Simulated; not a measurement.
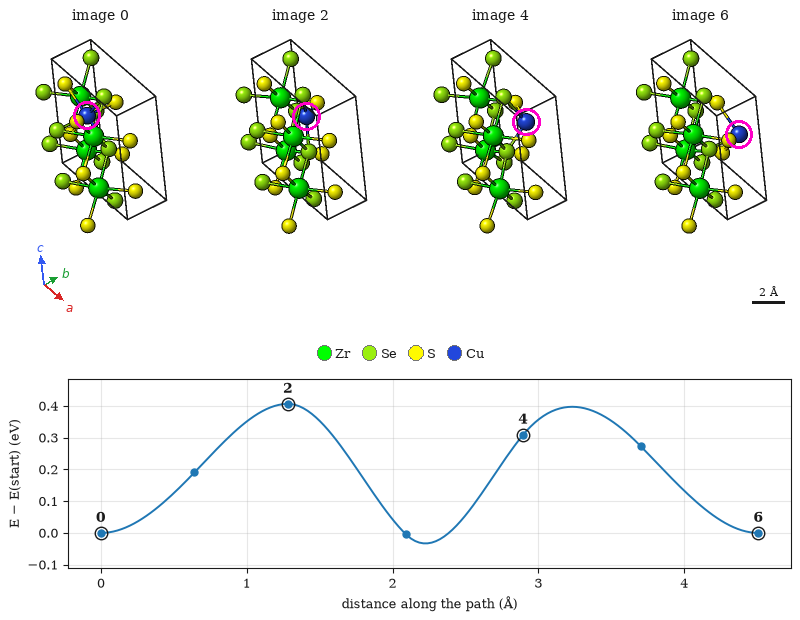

NEB run on a defect cell of composition Zr$_{4}$CuSe$_{4}$S$_{4}$ (cell charge +1) (13 atoms in the cell). Images are numbered from 0 (start) to 6 (end). The picture is a ball-and-stick view of the reduced simulation cell (origin moved), seen slightly off an axis. The moving atom is ringed, with any periodic copies. Lengths and directions refer to the drawn axes. Bonds to atoms that aren't drawn are left out.

All numbers below come from DFT PBE+D3(BJ), scalar-relativistic, plane waves, PAW. Set-up: plane-wave cutoff 420 eV; k-point mesh 3 × 3 × 3; Gaussian smearing 0.02 eV; 5 movable images; climbing image.

**Describe the mechanism and the energy profile.**

The path has more than one stage, and so few images may leave a stage unresolved. The Cu atom travels furthest, 3.69 Å from end to end, along [1 1 0], on a path that bends up to 1.16 Å away from the straight line. At the highest image its nearest neighbour (S) is 2.14 Å away, against 2.49 Å at the start, and the surrounding atoms stand up to 0.21 Å off the mean of their end positions. The barrier is about 0.41 eV in both directions, with image 2 at the top; the ends have the same energy. The profile has 2 maxima (images 2, 4) with a dip at image 3 (0.00 eV), so the process runs in steps. The band converged in 12 iterations. The largest component of the band force went from 12 to 0.025 eV/Å. The climbing image converged on the top of the path. Its curvatures weren't checked.

Limits of the set-up: the periodic images lie only 6.9 Å apart, so the values are limited by the cell's size; the cell is charged, on a uniform background, and energies carry no finite-size correction.

The run took 14 min on 4 threads of Arm Neoverse V2, with other jobs on the host, peak memory 2.3 GiB.
